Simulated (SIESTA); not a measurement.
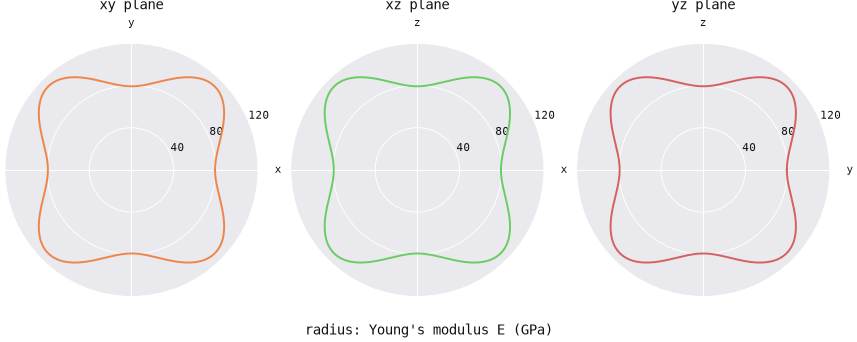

The plot gives the computed Young's modulus as a function of direction in the xy, xz and yz planes.

Computed with SIESTA 5.4.2: DFT in numerical atomic orbitals with pseudopotentials, no spin polarisation; elastic constants in Voigt order on the axes of the given cell. Level: PBEsol.

**For which of these solids was it computed?**
A. GeSe, Fm-3m (No. 225), 22.3 Å³/atom
B. AlAs, F-43m (No. 216), 23.3 Å³/atom
C. WC, P-6m2 (No. 187), 10.4 Å³/atom

B, AlAs: E along x, y, z: 79.3, 79.3, 79.3 GPa. The others give: WC, E along x, y, z: 647, 648, 937 GPa; GeSe, E along x, y, z: 176, 176, 176 GPa.

For WC, limits of the calculation: mulliken charges of long orbitals; short basis over semicore shells.

Run times: 3 timed runs behind this (PBEsol elastic-constant; inputs of 2 atoms) took 11 to 16 min of wall time each, on one thread of various Arm Neoverse and Intel Xeon processors. The hosts were shared, so the times are rough.
